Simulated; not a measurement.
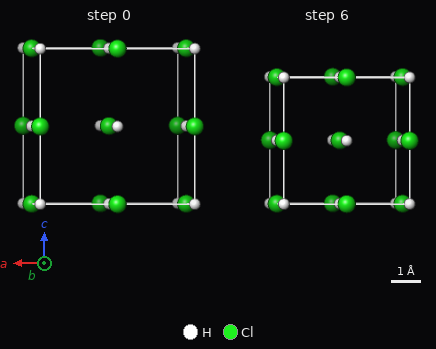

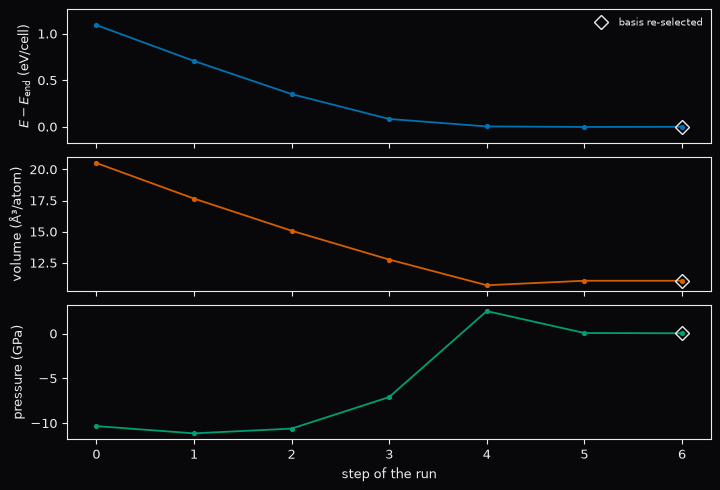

First and last geometry of a relaxation of a crystal of HCl (set up in Fm-3m) (coarse preliminary run), with the history of the run. A ball-and-stick model of the conventional cell (4 times the calculation's cell), seen from a free direction. Lengths and directions refer to the drawn axes.

Theory: DFT PBEsol, scalar-relativistic, plane waves, PAW. Settings: plane-wave cutoff 420 eV; k-point mesh 6 × 6 × 6; occupations gaussian; smearing width 0.1 eV; no spin polarisation; cell and atoms relaxed; force threshold 0.05 eV/Å; at most 80 steps.

Q: Read the history and describe the run.

A: It converged. The atoms keep their places relative to the cell (all moves are under 0.005 Å). The volume changes by −46.1 %, with a = b = c 5.475 → 4.457 Å (−18.6 %). The space group stays Fm-3m (No. 225). The energy falls by 1.093 eV per cell of the calculation in 5 accepted moves (6 points after the start). All forces vanish by symmetry, so only the cell relaxes. Pressure: −10.32 GPa at the start and 0.03 GPa at the end. The SCF was repeated once at an unchanged geometry on a basis and grid sized afresh for the cell, which shifted the energy by 1.3 meV per cell of the calculation at most.

| step | E − E(0), meV/atom | pressure, GPa | volume, Å³/atom | note |
| --- | --- | --- | --- | --- |
| 0 | 0.00 | -10.32 | 20.515 |  |
| 1 | -192.76 | -11.13 | 17.658 |  |
| 2 | -370.76 | -10.60 | 15.080 |  |
| 3 | -504.43 | -7.09 | 12.766 |  |
| 4 | -544.52 | 2.51 | 10.703 |  |
| 5 | -547.27 | 0.07 | 11.065 |  |
| 6 | -546.60 | 0.03 | 11.065 | same geometry, new basis |

Limits of the set-up: without a dispersion correction the spacing of layers or molecules that only dispersion holds together is unreliable.

Run time: the PBEsol cell relaxation behind this (2 atoms in its input) took 3.1 s of wall time on one thread of Arm Neoverse V2, with a peak memory of 0.27 GiB. Launch command: `dft run input.yaml --threads 1 --pin off --max-ram 2560MiB --backend cpu --events-out ev --progress --plain --runs-dir out`. The host was shared with other jobs. The program was a development build.
